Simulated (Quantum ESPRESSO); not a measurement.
## A series of single points on Sn

System: Sn (Im-3m, 1 atom in the cell).
Method: Kohn-Sham DFT of a periodic cell, PBE, SSSP 1.3 efficiency PBE, no spin polarisation (Quantum ESPRESSO 7.5).

The 7 runs differ only in the geometry, by an even scaling of the cell at fixed fractional positions. The structure derives from a Materials Project entry.

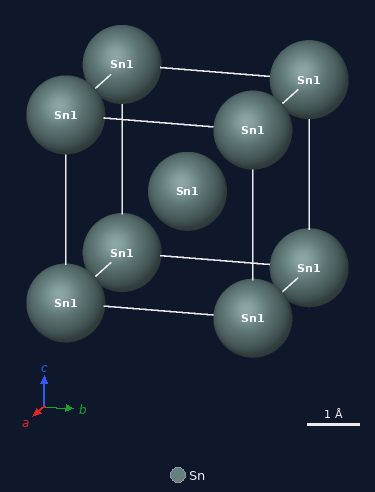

Figure 1. The structure of run 4 (spheres-only view of the cell 2 times as large as that of the calculation, set on its symmetry axes, seen slightly off an axis; atoms are numbered from 1 in the order of the input). An atom can appear more than once, as a periodic image.

## Input of run 4
```
&CONTROL
  calculation = 'scf'
  prefix = 'pwscf'
  outdir = './tmp'
  pseudo_dir = './pseudo'
  tprnfor = .true.
  tstress = .true.
  disk_io = 'nowf'
/
&SYSTEM
  ibrav = 0
  nat = 1
  ntyp = 1
  ecutwfc = 60
  ecutrho = 480
  nbnd = 13
  occupations = 'smearing'
  smearing = 'fd'
  degauss = 0.00367493
/
&ELECTRONS
  conv_thr = 2d-10
  electron_maxstep = 120
  mixing_beta = 0.5
/
ATOMIC_SPECIES
Sn   118.7100 Sn_pbe_v1.uspp.F.UPF
CELL_PARAMETERS angstrom
  -1.8946518192    1.8946518192    1.8946518192
   1.8946518192   -1.8946518192    1.8946518192
   1.8946518192    1.8946518192   -1.8946518192
ATOMIC_POSITIONS crystal
Sn     0.0000000000    0.0000000000    0.0000000000
K_POINTS automatic
10 10 10 0 0 0
```

Command:
```bash
OMP_NUM_THREADS=1 pw.x -in pw.in > pw.out
```

Lattice vectors (Å) and fractional positions of run 4:
```
  -1.894652    1.894652    1.894652
   1.894652   -1.894652    1.894652
   1.894652    1.894652   -1.894652
Sn  0.000000  0.000000  0.000000
```

Run 5 differs from it as follows:
```diff
-  -1.8946518192    1.8946518192    1.8946518192
-   1.8946518192   -1.8946518192    1.8946518192
-   1.8946518192    1.8946518192   -1.8946518192
+  -1.9071995479    1.9071995479    1.9071995479
+   1.9071995479   -1.9071995479    1.9071995479
+   1.9071995479    1.9071995479   -1.9071995479
```

## Results, with one run withheld

| run | volume per atom (Å³) | free energy per atom, from the lowest run given (meV) | pressure (GPa) |
| --- | --- | --- | --- |
| 1 | 25.573 | 23.46 | 4.09 |
| 2 | 26.117 | 11.71 | 2.81 |
| 3 | 26.661 | 4.05 | 1.68 |
| 4 | 27.205 | 0.00 | 0.68 |
| 5 | 27.749 | ? | ? |
| 6 | 28.293 | 1.14 | −1.01 |
| 7 | 28.837 | 5.72 | −1.72 |

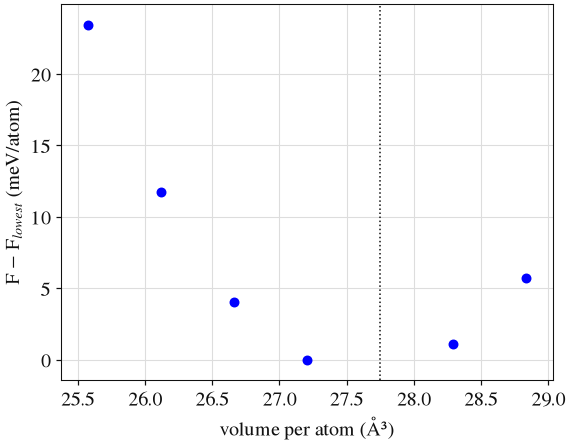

Figure 2. Free energy per atom of the runs given; the dotted line marks run 5.

Estimate the energy of run 5 from the others.

A cubic polynomial in V^(−2/3) (the Birch–Murnaghan form), fitted to the 6 runs given, misses them by at most 0.01 meV per atom. With x = V^(−2/3) − 0.11091 Å⁻², it reads F = 0.66028 + 2140 x + 7.2386e+05 x² + 2.9473e+06 x³ (meV per atom). At run 5 it gives −0.86 meV per atom, and the run itself gives −0.86. The slope of the fit gives a pressure −dF/dV of −0.19 GPa there, and the run prints −0.21 GPa. The fit has its minimum at 27.629 Å³ per atom, where V d²F/dV² gives 43.9 GPa: the bulk modulus at this level, since symmetry fixes the shape and the positions.

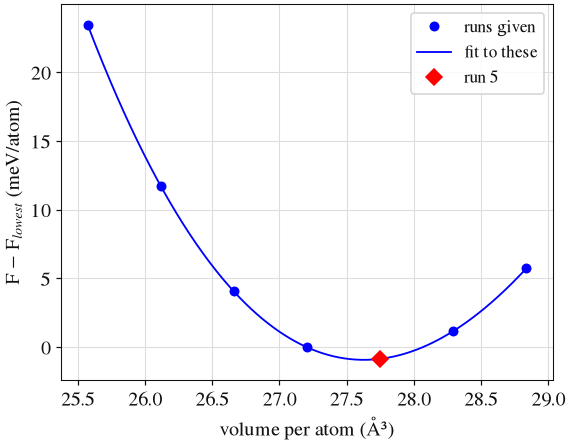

Figure 3. The fit and the withheld run.

## Some lines of the output (run 5)
```
[...]
     unit-cell volume          =     187.2600 (a.u.)^3
     number of k points=    47  Fermi-Dirac smearing, width (Ry)=  0.0037
     total energy              =    -162.99458992 Ry
     total energy              =    -163.23460402 Ry
     total energy              =    -163.23530432 Ry
     total energy              =    -163.23540137 Ry
     total energy              =    -163.23541652 Ry
     total energy              =    -163.23541705 Ry
     total energy              =    -163.23541708 Ry
     the Fermi energy is    10.5553 ev
!    total energy              =    -163.23541708 Ry
     The total energy is F=E-TS. E is the sum of the following terms:
     Computing stress (Cartesian axis) and pressure
          total   stress  (Ry/bohr**3)                   (kbar)     P=       -2.08
```

Run times: 7 timed runs behind this (PBE single point) needed 12 to 18 s of wall time each (median 13 s), on one thread of Intel Xeon Platinum 8488C (Sapphire Rapids). The hosts were shared with other jobs.
